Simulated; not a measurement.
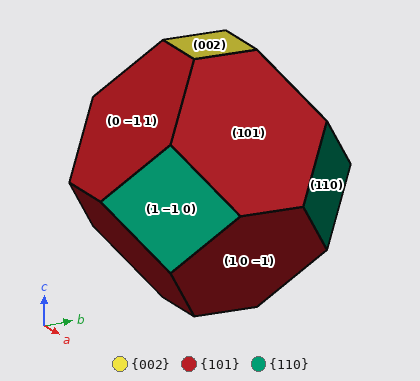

N, space group P4_2/mnm (No. 136), a = 4.186 Å, b = 4.186 Å, c = 5.410 Å, α = 90.00°, β = 90.00°, γ = 90.00°. Crystal habit computed by the BFDH rule (growth rate of a face proportional to 1/d, systematic absences taken into account). This is a geometric estimate, not an energy calculation. The structure is a calculation's input; it may be strained or unrelaxed. Forms under 0.4 % of the area are left out.

### Which form makes up most of the surface, and how much?

{101}, with 8 faces and about 77 % of the area; its spacing is d = 3.311 Å.

### List the forms with their spacings and shares.

```
 form  faces  d (Å)  share of area (%)
{101}      8  3.311               77.1
{110}      4  2.960               18.4
{002}      2  2.705                4.5
```

Timing: the r2SCAN single point behind this (4 atoms in its input) took 43 s of wall time on one thread of Intel Xeon 6975P-C (Granite Rapids). The host was shared, so the time is rough. The program was a development build.
